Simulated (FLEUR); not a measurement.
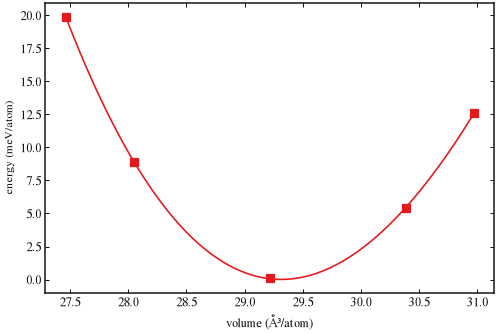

Plotted: energy against volume for InTe, space group Fm-3m (No. 225).

Cell as given: a = 4.356 Å, b = 4.356 Å, c = 4.356 Å, α = 60.00°, β = 60.00°, γ = 60.00°; 2 atoms.

Computed with FLEUR MaX-R8.1 (patched build s14): all-electron LAPW DFT, no spin polarisation; energies at scaled volumes of the given cell, shape and fractions fixed, counted from the fit's minimum, third-order Birch-Murnaghan fit. Level: PBEsol.

| setting | value |
| --- | --- |
| k mesh | 8×8×8 |
| occupations | Fermi–Dirac |
| smearing width | 0.05 eV |
| potentials | all electron |
| program settings | basis FLAPW, kmax 3.8 1/bohr |

Question: What equilibrium volume and bulk modulus follow from the curve?

Answer: A third-order Birch–Murnaghan fit gives V0 = 29.32 Å³/atom, B0 = 48 GPa and B′ = 4.9.

The computed values:

| volume (Å³/atom) | energy (meV/atom) |
| --- | --- |
| 27.46 | 19.91 |
| 28.05 | 8.92 |
| 29.22 | 0.08 |
| 30.39 | 5.44 |
| 30.97 | 12.60 |
